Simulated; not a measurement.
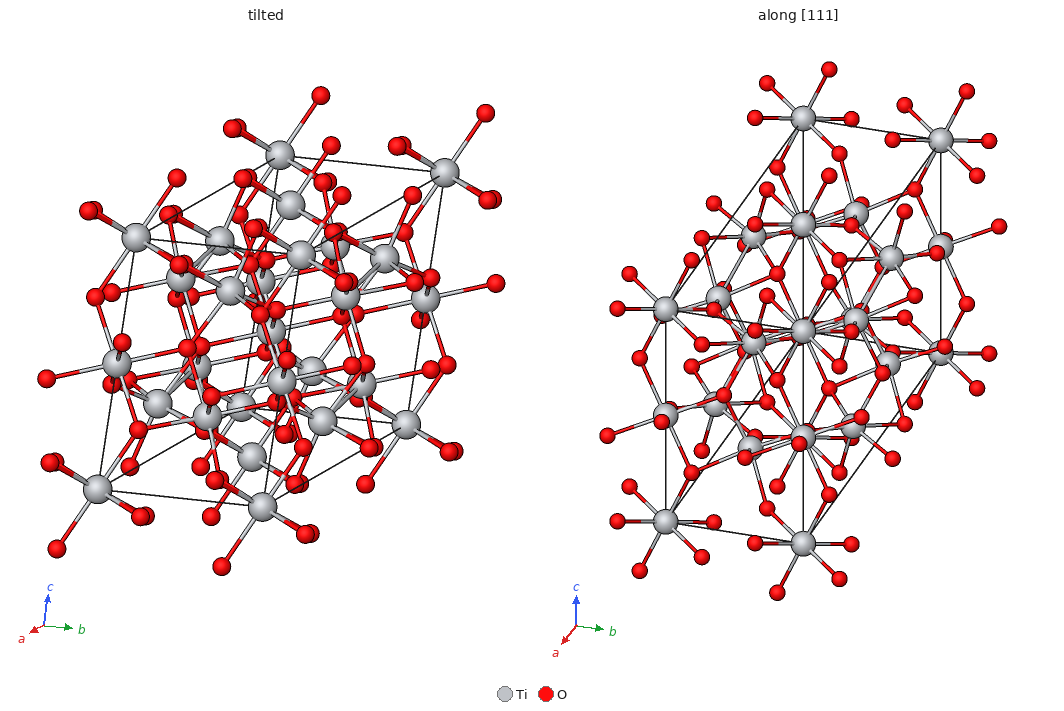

Shown here is a ball-and-stick view of the crystal, taken slightly off an axis and along [111]. One conventional unit cell is outlined, and atoms on its boundary appear in each equivalent place. Some neighbours outside the box are added. Cell: a = 10.189 Å, b = 5.046 Å, c = 7.201 Å, α = 90.00°, β = 112.32°, γ = 90.00°.

Notes on the structure:

- Formula: Ti₃O₅.
- The structure has C2/c (No. 15) symmetry and a base-centred monoclinic lattice.
- It has 32 atoms to the cell (12 Ti, 20 O).
- Neighbours within bonding distance: Ti 6 to 7 (mean 6.7) and O 3 to 4 (mean 3.6). Some metal-metal contacts may not be counted.

It goes back to a structure listed in the Materials Project. The atoms were relaxed in a fixed cell with DFT PBEsol, scalar-relativistic, plane waves, PAW.

At this level of theory the run's own cell isn't at rest (stretched, at -5 GPa), so its distances can differ from those at equilibrium, the more so the softer the solid.

Cost: the PBEsol relaxation behind this (16 atoms in its input) needed 99 s of wall time on 4 threads of AMD EPYC 9R45 (Zen 5), with a peak memory of 2.1 GiB. The host was shared, so the time is rough. The program was a development build.
